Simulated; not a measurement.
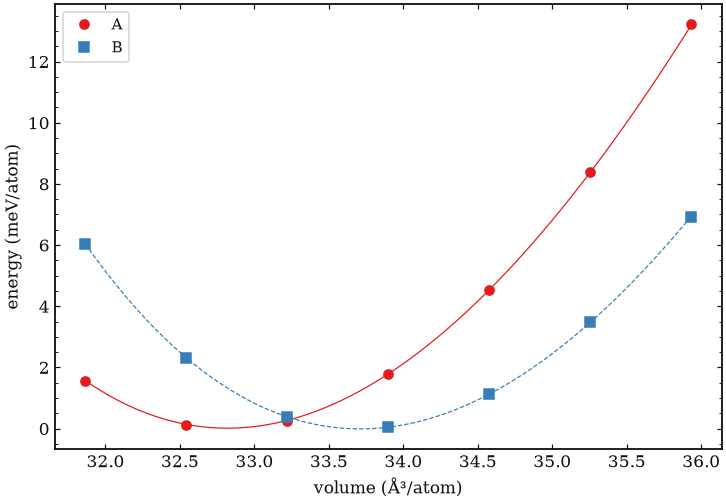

The figure compares two calculations of the energy against volume, each curve from its own zero. The first is for NaI, space group Fm-3m (No. 225).

The cell holds 2 atoms.

How it was computed, with an electronic-structure code: plane-wave DFT, no spin polarisation; energies at scaled volumes of the given cell, shape and fractions fixed, counted from the fit's minimum, third-order Birch-Murnaghan fit. Level: PBEsol.

| setting | value |
| --- | --- |
| k mesh | 7×7×7 |
| occupations | Fermi–Dirac |
| smearing width | 0.05 eV |
| potentials | built-in PAW |
| wave cutoff | 420 eV |
| density cutoff | 1680 eV |

In the second, the level changes from PBEsol to r2SCAN. The second calculation uses wave cutoff 500.0 eV.

> Which of A and B is the second calculation, and what did the change do?

B. The equilibrium volume rises from 32.82 to 33.71 Å³/atom (+2.7 %) and the bulk modulus hardly changes (17.0 and 17.2 GPa).

V0 and the bulk modulus come from third-order Birch–Murnaghan fits.

Cost: 16 timed runs behind this (inputs of 2 atoms) took 0.99 to 22 s of wall time each (median 2.8 s), on 2 threads of Intel Xeon Platinum 8259CL (Skylake/Cascade Lake). The hosts were shared, so the times are rough. The program was a development build.
